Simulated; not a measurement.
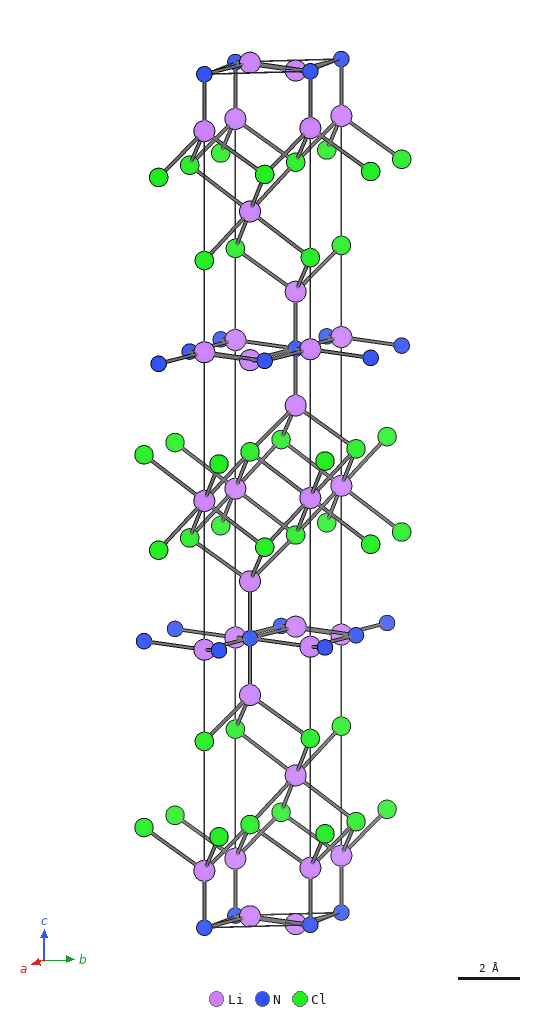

The crystal in a ball-and-stick representation, seen slightly off an axis. The conventional unit cell is outlined; an atom on or near a face, edge or corner is repeated at each equivalent position. Some neighbours outside the box are added.

Li5NCl2, space group R-3m (No. 166), a = 3.623 Å, b = 3.623 Å, c = 28.563 Å, α = 90.00°, β = 90.00°, γ = 120.00°. The initial geometry was a structure listed in the Materials Project. Earlier steps of the study, as a rule a relaxation of our own, may have changed the cell and positions, so they can lie some per cent off the listed ones. It was the input of a calculation with the program.

This one geometry was computed with an electronic-structure code (DFT, plane waves, PAW) at four levels of theory: HSE06, r2SCAN, PBE and PBE0. It was relaxed beforehand with r2SCAN.

Question: How does the band gap change with the level of theory?

Answer: PBE: a gap of 2.11 eV, indirect; r2SCAN: a gap of 2.55 eV, indirect; HSE06: a gap of 3.12 eV, indirect; PBE0: a gap of 3.82 eV, indirect.

Question: Collect the results in a table.

Answer:
| level | cutoff (eV) | k-mesh of the run's cell | gap (eV) | pressure (GPa) |
| --- | --- | --- | --- | --- |
| HSE06 | 420 | 6×6×6 | 3.12 | -0.2 |
| r2SCAN | 500 | 8×8×8 | 2.55 | 0.0 |
| PBE | 420 | 8×8×8 | 2.11 | 0.9 |
| PBE0 | 420 | 6×6×6 | 3.82 | -0.3 |

Gaps are taken on the k-mesh, the band path or extra points of each run.

Wall-clock times with 8 atoms in the input: PBE band structure, 2.1 s; r2SCAN single point, 3.3 s; PBE0 single point, 2.2 min; HSE06 single point, 2.2 min. They ran on 4 threads of Intel Xeon Platinum 8559C (Emerald Rapids). Launch command: `dft run input.yaml --threads 4 --pin off --max-ram 5529MiB --backend cpu --events-out ev --progress --plain --runs-dir out`. Each time covers all that its run computed. The hosts were shared with other jobs. The program was a development build.
